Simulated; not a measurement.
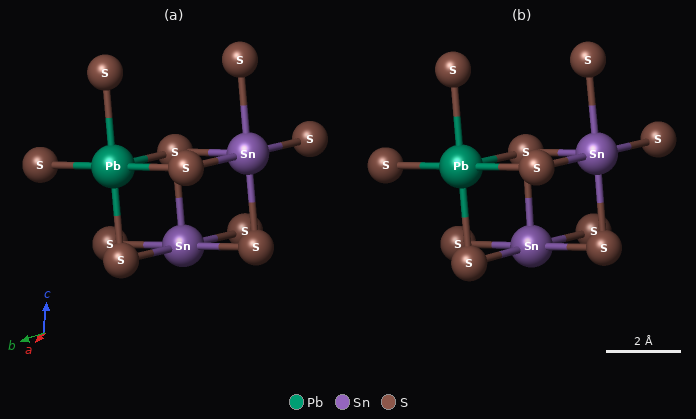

The structure of a defect cell of composition Sn$_{15}$PbS$_{32}$ before (left) and after (right) a relaxation, at one scale.

A ball-and-stick model of the atoms within 4.2 Å of the atom that moves most (axes of the cell of the calculation), seen from a free direction.

Case: Pb on a Sn site (a), charge +0, atoms relaxed at the host's cell.

All numbers below come from DFT PBE, scalar-relativistic, plane waves, PAW. Set-up: plane-wave cutoff 420 eV; k-point mesh 2 × 2 × 2; occupations gaussian; smearing width 0.01 eV; mesh shifted by (0.5, 0.5, 0.5); no spin polarisation; atoms relaxed in a fixed cell; force threshold 0.025 eV/Å; at most 45 steps.

Question: Describe what moved and what it gained.

Answer: The energy falls by 0.184 eV per cell of the calculation in 3 accepted moves (4 points after the start). The largest force component goes from 0.62 to 0.012 eV/Å. 1 step only repeated the SCF at the same geometry. The largest moves, 0.090 Å, are those of S atoms. By element the largest moves are S 0.090 Å, Sn 0.022 Å. Pb stays in place. The cell doesn't change. Near-neighbour distances that change, for instance: Pb–S 2.599 → 2.686 Å, S–Sn 2.599 → 2.604 Å. The run took 5.1 min on 4 threads of Intel(R) Xeon(R) Platinum 8259CL CPU @ 2.50GHz (Skylake/Cascade Lake) (shared host), peak memory 4.2 GiB.
